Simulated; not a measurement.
## Run report: MoS₂, geometry relaxation (part 2 of 2)

The same run, continued: MoS₂ (R-3m, 3 atoms in the cell); DFT LDA, scalar-relativistic, plane waves, PAW, spin-polarised; cutoff 420 eV, 8×8×8 k-mesh, Gaussian smearing of 0.05 eV, collinear spins. The structure derives from an entry of the Crystallography Open Database. It belongs to a series of runs on one base structure; here: volume 16.547 Å³/atom.

Geometry of the input (Å; fractional positions):
```
1.5609  0.9012  5.8819
-1.5609  0.9012  5.8819
0.0000  -1.8023  5.8819
Mo 0.0000  0.0000  0.0000
S  0.7592  0.7592  0.7592
S  0.2408  0.2408  0.2408
```

### What the program printed, continued
```
SCF iter   1: F=—  HF=-6584.079846 eV  |F-HF|=—  |Δ(HF+E_count)|=         —  Δρ=6.42e-4 (↑6.42e-4 ↓6.40e-4)  dr2=6.58e-4  dr2_m=1.27e-8  M=-0.000 μB ∫|m|=0.000 μB  β_m=0.65  ethr=3.00e-6  ⟨swp⟩=2.2  Hψ=13444  notcnv=0
preconditioner: auto → none  [metal: Δε(μ)=0.025 eV  Ē_g=9.029 eV  σ=0.050 eV  W_gap=0.27  n_scr=4 (ndim 8)  ℏωp=22.4 eV  f_vac=0.000  D(μ)=1.60/eV (n_scr^D=10)]
SCF iter   2: F=—  HF=-6584.079689 eV  |F-HF|=—  |Δ(HF+E_count)|=   1.57e-4  Δρ=4.14e-4 (↑4.14e-4 ↓4.14e-4)  dr2=7.99e-4  dr2_m=2.62e-9  M=-0.000 μB ∫|m|=0.000 μB  β_m=0.38  ethr=2.53e-6  ⟨swp⟩=2.0  Hψ=3518  notcnv=0
SCF iter   3: F=—  HF=-6584.080019 eV  |F-HF|=—  |Δ(HF+E_count)|=   3.30e-4  Δρ=2.16e-4 (↑2.16e-4 ↓2.15e-4)  dr2=6.14e-5  dr2_m=2.78e-9  M=-0.000 μB ∫|m|=0.000 μB  β_m=0.53  ethr=2.53e-6  ⟨swp⟩=2.1  Hψ=3150  notcnv=0
SCF iter   4: F=—  HF=-6584.080397 eV  |F-HF|=—  |Δ(HF+E_count)|=   3.78e-4  Δρ=9.78e-5 (↑9.77e-5 ↓9.78e-5)  dr2=5.65e-5  dr2_m=3.67e-10  M=-0.000 μB ∫|m|=0.000 μB  β_m=0.53  ethr=2.36e-7  ⟨swp⟩=2.1  Hψ=3564  notcnv=0
SCF iter   5: F=—  HF=-6584.080536 eV  |F-HF|=—  |Δ(HF+E_count)|=   1.38e-4  Δρ=4.44e-5 (↑4.43e-5 ↓4.44e-5)  dr2=7.76e-6  dr2_m=3.43e-11  M=-0.000 μB ∫|m|=0.000 μB  β_m=0.73  ethr=2.17e-7  ⟨swp⟩=2.0  Hψ=3328  notcnv=0
SCF iter   6: F=—  HF=-6584.080580 eV  |F-HF|=—  |Δ(HF+E_count)|=   4.41e-5  Δρ=1.35e-5 (↑1.35e-5 ↓1.35e-5)  dr2=9.22e-7  dr2_m=7.98e-13  M=0.000 μB ∫|m|=0.000 μB  β_m=0.80  ethr=2.98e-8  ⟨swp⟩=2.4  Hψ=3986  notcnv=0
SCF iter   7: F=—  HF=-6584.080581 eV  |F-HF|=—  |Δ(HF+E_count)|=   1.41e-6  Δρ=2.25e-6 (↑2.23e-6 ↓2.25e-6)  dr2=2.90e-8  dr2_m=3.85e-13  M=0.000 μB ∫|m|=0.000 μB  β_m=0.74  ethr=3.54e-9  ⟨swp⟩=3.0  Hψ=4786  notcnv=0
SCF iter   8: F=-6584.080581 eV  HF=-6584.080581 eV  |F-HF|=2.38e-9  |Δ(HF+E_count)|=   2.14e-8  Δρ=7.28e-7 (↑7.28e-7 ↓7.22e-7)  dr2=2.58e-9  dr2_m=3.42e-14  M=0.000 μB ∫|m|=0.000 μB  ethr=1.11e-10  ⟨swp⟩=2.0  Hψ=6942  notcnv=0
the starting moments were not kept: the SCF closed with an absolute magnetisation of 1.1e-7 μB, where they sum to 0.05 μB in size (1 site). That is at most 0.1 of that sum. Measured as dr2_m measures the in/out step, that magnetisation stands 2.9e-15 eV from none, at or under the dr2_threshold of 3.0e-7 eV: it is no larger than a step whose dr2_m would equal this threshold.
SCF 3 converged in 8 iterations: F = -6584.080581 eV  dr2 = 2.58e-9
relax step   3: F+E_penalty+E_count = -6584.08058101 eV  Δ(F+E_penalty+E_count) = -4.529e-3 eV  max|allowed force component| = 1.421e-2 eV/Å  Δτ_max = 0.0193 Å  P = -0.578 GPa  Ω = 49.641 Å³  energy of the carried Pulay correction = -7.559e-19 eV  fix = [volume]  reactions: volume -0.578 GPa  (8 SCF iters, dr2 threshold 3.00e-7 eV, accepted)
Initial wavefunctions: pseudopotential atomic-orbital guess (no wavefunctions were taken with the density)
iter 1 solved again at ethr=1.84e-7 eV; its pass at ethr=3.10e-3 eV (dr2=4.78e-5 eV) is discarded
SCF iter   1: F=—  HF=-6584.080590 eV  |F-HF|=—  |Δ(HF+E_count)|=         —  Δρ=2.04e-5 (↑2.04e-5 ↓2.04e-5)  dr2=2.16e-8  dr2_m=6.89e-14  M=-0.000 μB ∫|m|=0.000 μB  β_m=0.65  ethr=1.84e-7  ⟨swp⟩=3.1  Hψ=18962  notcnv=0
eigensolver tolerance schedule: the retry pair's looser diagonalisation over-reported the residual by 2210.43 of it (diagonalisation noise at 0.15 of the residual, at the tolerance the schedule requests for it); recorded, not acted on — ethr = c·dr2/N_el stays at c = 1.0e-1
preconditioner: auto → none  [metal: Δε(μ)=0.071 eV  Ē_g=9.037 eV  σ=0.050 eV  W_gap=0.49  n_scr=4 (ndim 8)  ℏωp=22.4 eV  f_vac=0.000  D(μ)=1.65/eV (n_scr^D=16)]
SCF iter   2: F=—  HF=-6584.080591 eV  |F-HF|=—  |Δ(HF+E_count)|=   1.18e-6  Δρ=7.17e-6 (↑7.17e-6 ↓7.17e-6)  dr2=3.13e-9  dr2_m=6.96e-15  M=-0.000 μB ∫|m|=0.000 μB  β_m=0.63  ethr=8.31e-11  ⟨swp⟩=2.4  Hψ=4140  notcnv=0
SCF iter   3: F=—  HF=-6584.080591 eV  |F-HF|=—  |Δ(HF+E_count)|=   6.79e-8  Δρ=7.16e-7 (↑7.16e-7 ↓7.16e-7)  dr2=2.41e-10  dr2_m=3.58e-16  M=-0.000 μB ∫|m|=0.000 μB  β_m=0.56  ethr=1.20e-11  ⟨swp⟩=2.7  Hψ=3928  notcnv=0
SCF iter   4: F=-6584.080591 eV  HF=-6584.080591 eV  |F-HF|=1.30e-9  |Δ(HF+E_count)|=  6.57e-10  Δρ=4.80e-7 (↑4.80e-7 ↓4.80e-7)  dr2=1.40e-9  dr2_m=8.70e-17  M=-0.000 μB ∫|m|=0.000 μB  ethr=1.00e-12  ⟨swp⟩=1.6  Hψ=7230  notcnv=0
the starting moments were not kept: the SCF closed with an absolute magnetisation of 3.8e-9 μB, where they sum to 0.05 μB in size (1 site). That is at most 0.1 of that sum. Measured as dr2_m measures the in/out step, that magnetisation stands 4.4e-18 eV from none, at or under the dr2_threshold of 1.9e-9 eV: it is no larger than a step whose dr2_m would equal this threshold.
SCF 4 converged in 4 iterations: F = -6584.080591 eV  dr2 = 1.40e-9
relax step   4: F+E_penalty+E_count = -6584.08059104 eV  Δ(F+E_penalty+E_count) = -1.002e-5 eV  max|allowed force component| = 1.420e-2 eV/Å  Δτ_max = 0.0000 Å  P = -0.577 GPa  Ω = 49.641 Å³  fix = [volume]  reactions: volume -0.577 GPa  stress off target by 5.79e-3 GPa on what of the cell is left free  SCF on the basis re-selected at this cell (its energy is not comparable with the rows above)  (4 SCF iters)
```

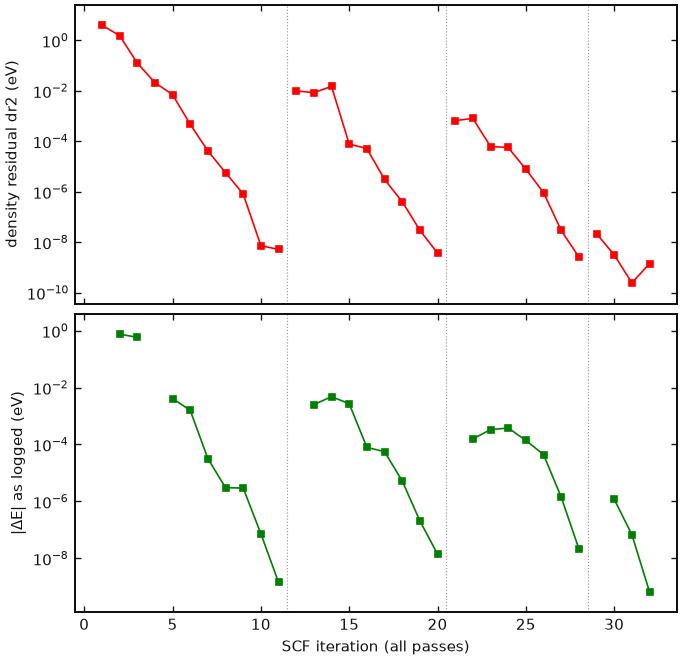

Convergence of the self-consistent field: density residual dr2 and size of the energy change against the SCF iteration. The dotted lines part the SCF passes of the relaxation: geometry steps, rejected trials and re-solves on a re-selected basis. The passes take 11, 9, 8 and 4 iterations.

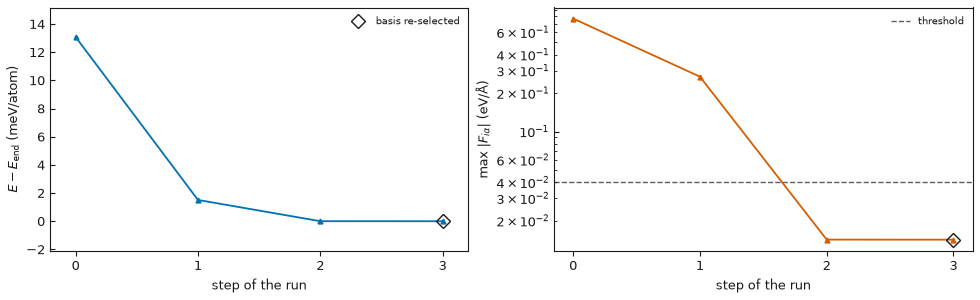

Progress of the relaxation, step by step (the first geometry is step 0 here and step 1 in the log).

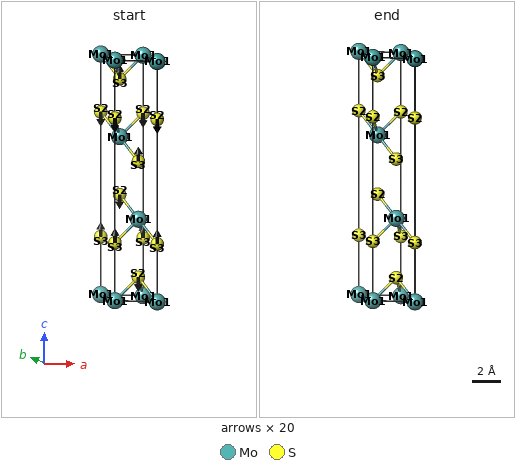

Before (left) and after (right) the relaxation, at one scale (ball-and-stick view of the cell 3 times as large as that of the calculation, set on its symmetry axes, seen slightly off an axis). The black arrows give the displacements (without the part carried along by the change of the cell), magnified 20 times. The largest moves relative to the cell, 0.054 Å, are those of S2 and S3. Mo stays in place. The drawn cell changes at constant volume: a = b 3.122 → 3.104 Å (−0.6 %), c 17.646 → 17.849 Å (+1.2 %). Among the contacts that change: Mo1–S2 2.432 → 2.401 Å. The space group stays R-3m (No. 166). The energy falls by 13.1 meV per atom in 2 geometry steps. Largest force component: 0.77 eV/Å at the start, 0.014 eV/Å at the end. Pressure: −5.49 GPa at the start and −0.58 GPa at the end. A last SCF at the same geometry on a re-selected plane-wave basis shifts the energy by next to nothing (0.0 meV per atom). (Atoms are counted from 1 in the order of the input.)

```
basis re-selected at this cell: Δ(F+E_penalty+E_count) = -1.002e-5 eV, ΔP = +0.001 GPa vs the last step (what re-selecting the basis moved, of the pressure what is left beyond the Pulay correction that the steps carried, after the strain that the cell walked since its last selection, with what the two solves' SCF thresholds leave and, on support functions, any second-order correction that the steps lacked; it is no measure of the basis error at this ecutwfc). This SCF's stress stands 5.79e-3 GPa from its target on what of the cell is left free (relax.cell.stress_tol is 4.00e-1 GPa) and its largest allowed force component is 1.42e-2 eV/Å (relax.f_tol is 4.00e-2 eV/Å): within both
SCF converged after 4 iterations
Magnetization: -0.0000 μB (13.0000 up, 13.0000 down)
Absolute magnetization: 0.0000 μB (∫|ρ↑−ρ↓|, with the PAW one-centre terms)
Spin contamination: 0.0000 ħ² per cell (⟨S²⟩ above its minimum at these occupations)
Per-site moments (μB) at R_I (Å): [(-1.5431506337846771e-9, 0.9902579494933017), (-6.117356611108014e-10, 0.9902579494933025), (-6.117356156242976e-10, 0.9902579494933017)]
Free energy (F): -6584.080591 eV
Harris-Foulkes:  -6584.080591 eV  (|F-HF|=1.30e-9)
Internal energy: -6584.078524 eV  (E = F + TS)
E sigma→0 (E₀):  -6584.079557 eV
Entropy (-TS):   -0.002067 eV (-0.689 meV/atom)
Fermi energy:    12.081485 eV
--- Per-component energies (eV) ---
  E_band       = -128.842188
  E_kinetic    = 658.927073
  E_local      = -1775.425771  (includes V_loc(G=0)·N_el)
  E_nonlocal   = 206.754655
  E_hartree    = 672.663265
  E_xc         = -376.510992
  E_vxc        = -406.179230  (∫ρ·V_xc dr)
  E_paw        = -4226.899504  (= ΣΔE_a)
  E_vpaw       = -158.247010  (= ΣTr[D̂ρ^β])
  E_aug_tail   = 0.000024  (compensation charges beyond the density's cutoff)
  E_ewald      = -1744.366485
  E_core_change = 0.779211  (= ΣΔE_core)
  E_smearing   = -0.002067  (= −TS)
  E_closure    = 0.000000  (closes the sum)
  Σ components = -6584.080591   (vs F -6584.080591, Δ=0.00e0)
--- Forces (eV/Å), atoms counted from 1 ---
  atom   1  Mo     0.00000000    -0.00000000     0.00000000
  atom   2  S      0.00000000    -0.00000000    -0.01419984
  atom   3  S      0.00000000     0.00000000     0.01419984
  max |Σ_I F_I| component: 3.47e-18 eV/Å
--- Stress (GPa, compression-positive) ---
       -0.574555       0.000000       0.000000
        0.000000      -0.574555      -0.000000
        0.000000      -0.000000      -0.583237
  P = ⅓ Tr σ = -0.5774 GPa (-5.774 kbar)
--- Band table (eV; the first three rows and the last of 130) ---
  k-point 0 ↑: bands = ["-49.4053", "-23.5967", "-23.3826", "-23.3826", "-3.2462", "-1.4464", "4.7139", "8.3515", "8.3515", "10.3912", "10.6583", "11.2761", "11.2761", "12.2502", "12.2502", "15.3778", "15.3778", "18.4183"]
  k-point 1 ↑: bands = ["-49.3977", "-23.5823", "-23.4549", "-23.3990", "-2.9752", "-1.3835", "5.0642", "7.7604", "8.4809", "9.9959", "10.3803", "10.6624", "10.9925", "12.3004", "12.8363", "14.8557", "15.2310", "19.4213"]
  k-point 2 ↑: bands = ["-49.3791", "-23.6264", "-23.5472", "-23.4383", "-2.2609", "-1.1848", "5.7773", "7.1566", "7.9065", "8.4998", "10.0117", "10.3232", "10.3689", "12.6878", "13.2320", "15.1685", "15.2174", "19.0666"]
  k-point 64 ↓: bands = ["-49.4053", "-23.5969", "-23.3826", "-23.3826", "-2.7466", "-2.2026", "6.1814", "7.6764", "8.3842", "8.3842", "11.2991", "11.2991", "11.9889", "12.0502", "12.0502", "15.5822", "15.5822", "18.5255"]
--- Relaxed structure (3 steps of the walk, 3 accepted, 1 SCFs on fresh bases) ---
  F+E_penalty+E_count = -6584.08059104 eV   max|allowed force component| = 1.420e-2 eV/Å   (the final SCF, on the basis selected at the relaxed cell)
  cell:  # Å, volume = 49.6414 Å³
    - [1.551959001929113, 0.8960239476787899, 5.949666635868434]
    - [-1.551959001929113, 0.8960239476787899, 5.949666635868434]
    - [-3.436508605126947e-34, -1.7920478949263188, 5.949666635933382]
  atoms:
    - { symbol: Mo, position: [-2.621551206574481e-19, -2.6215512065744815e-19, -2.6215512071946204e-19] }
    - { symbol: S, position: [0.756159764947988, 0.756159764947988, 0.7561597649479881] }
    - { symbol: S, position: [0.2438402350520122, 0.2438402350520122, 0.24384023505201216] }
--- Löwdin populations: 3 sites ---
  site symbol       q [e]    m [muB]
     0     Mo     13.7187    -0.0000
     1      S      6.0372    -0.0000
     2      S      6.0372    -0.0000
  spilling = 0.007954 (of n_electrons = 26.000000)
```

### File populations.tsv
```
# site	symbol	l	j	q_up	q_dn
# orbitals = lowdin
# n_electrons = 26.000000
# spilling = 0.007954
0	Mo	0_4S	-	0.981974	0.981974
0	Mo	0_5S	-	0.257211	0.257211
0	Mo	1_4P	-	2.997658	2.997658
0	Mo	2_4D	-	2.622532	2.622532
1	S	0_3S	-	0.887908	0.887908
1	S	1_3P	-	2.130706	2.130706
2	S	0_3S	-	0.887908	0.887908
2	S	1_3P	-	2.130706	2.130706
```

### Trajectory as extended XYZ (Å, eV, eV/Å), 4 frames, from step=1 to step=4
```
3
Lattice="1.5609 0.9012 5.8819 -1.5609 0.9012 5.8819 0.0000 -1.8023 5.8819" Properties=species:S:1:pos:R:3:forces:R:3 step=1 energy=-6584.04134 pressure_GPa=-5.49
Mo    0.0000    0.0000    0.0000    0.0000   0.0000   0.0000
S     0.0000    0.0000   13.3967    0.0000   0.0000  -0.7695
S     0.0000    0.0000    4.2491    0.0000   0.0000   0.7695
3
Lattice="1.5486 0.8941 5.9757 -1.5486 0.8941 5.9757 0.0000 -1.7881 5.9757" Properties=species:S:1:pos:R:3:forces:R:3 step=2 energy=-6584.07605 pressure_GPa=1.39
Mo    0.0000    0.0000    0.0000    0.0000   0.0000   0.0000
S     0.0000    0.0000   13.5363    0.0000   0.0000   0.2694
S     0.0000    0.0000    4.3910    0.0000   0.0000  -0.2694
3
Lattice="1.5520 0.8960 5.9497 -1.5520 0.8960 5.9497 0.0000 -1.7920 5.9497" Properties=species:S:1:pos:R:3:forces:R:3 step=3 energy=-6584.08058 pressure_GPa=-0.58
Mo    0.0000    0.0000    0.0000    0.0000   0.0000   0.0000
S     0.0000    0.0000   13.4967    0.0000   0.0000  -0.0142
S     0.0000    0.0000    4.3523    0.0000   0.0000   0.0142
3
Lattice="1.5520 0.8960 5.9497 -1.5520 0.8960 5.9497 0.0000 -1.7920 5.9497" Properties=species:S:1:pos:R:3:forces:R:3 step=4 energy=-6584.08059 pressure_GPa=-0.58
Mo    0.0000    0.0000    0.0000    0.0000   0.0000   0.0000
S     0.0000    0.0000   13.4967    0.0000   0.0000  -0.0142
S     0.0000    0.0000    4.3523    0.0000   0.0000   0.0142
```

Cost: the LDA fixed-volume relaxation behind this (3 atoms in its input) took 7 s of wall time on 4 threads of Arm Neoverse V2, with a peak memory of 0.42 GiB. The command was `dft run input.yaml --threads 4 --pin off --max-ram 8192MiB --backend cpu --events-out ev --progress --plain --runs-dir out`. The host was shared with other jobs. The program was a development build.
